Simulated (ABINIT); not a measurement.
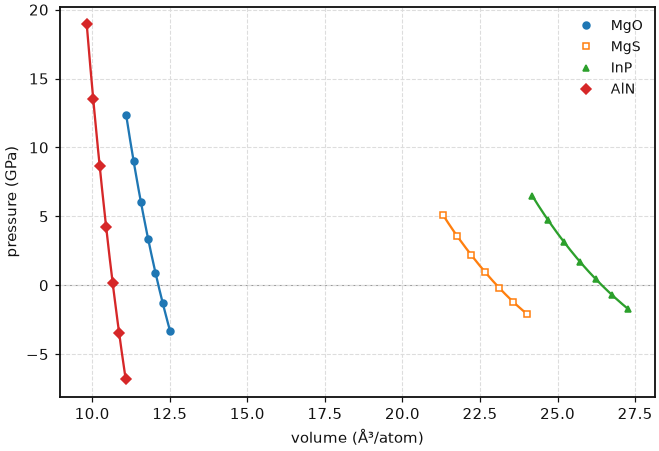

The figure shows the pressure against volume, with one curve for each compound, for AlN, InP, MgO and MgS (all in space group P6_3mc (No. 186)).

Computed with ABINIT 10.8.3: plane-wave DFT, no spin polarisation; energies at scaled volumes of the given cell, shape and fractions fixed, counted from the fit's minimum, third-order Birch-Murnaghan fit. Level: PBE.

occupations Fermi–Dirac; smearing width 0.05 eV; potentials JTH PAW PBE v2.0.

Settings that differ: MgO: wave cutoff 626 eV, k mesh 9×9×6; MgS: wave cutoff 544 eV, k mesh 8×8×4; InP: wave cutoff 599 eV, k mesh 7×7×4; AlN: wave cutoff 707 eV, k mesh 10×10×6.

Question: Order the curves by fitted equilibrium volume, smallest first.

Answer: AlN 10.671, MgO 12.149, MgS 23.107, InP 26.454 Å³/atom.

Question: Order the curves by fitted bulk modulus, smallest first.

Answer: MgS 54.7, InP 58.9, MgO 115.1, AlN 195.2 GPa.

Question: For MgO: what does the pressure do across the range?

Answer: It falls from 12.34 GPa at volume 11.10 Å³/atom to −3.34 GPa at 12.51 Å³/atom, and changes sign near 12.14 Å³/atom.

Question: For MgS: how does the pressure vary with volume?

Answer: It falls from 5.10 GPa at volume 21.31 Å³/atom to −2.11 GPa at 24.03 Å³/atom, and changes sign near 23.04 Å³/atom.

Question: For InP: what does the pressure do across the range?

Answer: It falls from 6.49 GPa at volume 24.18 Å³/atom to −1.72 GPa at 27.27 Å³/atom, and changes sign near 26.43 Å³/atom.

Note: pressures at fixed basis lie under the slope of the energies; the atomic fractions, and in a volume scan the shape, are frozen while scaling, which makes layered, chain and framework solids too stiff.

Time and hardware: 4 timed runs behind this (PBE equation of state; inputs of 4 atoms) took 3.8 to 6.8 min of wall time each, on one thread of Arm Neoverse V1. Launch command: `abinit run.abi > log 2>&1`. The hosts were shared with other jobs, which can slow a run.
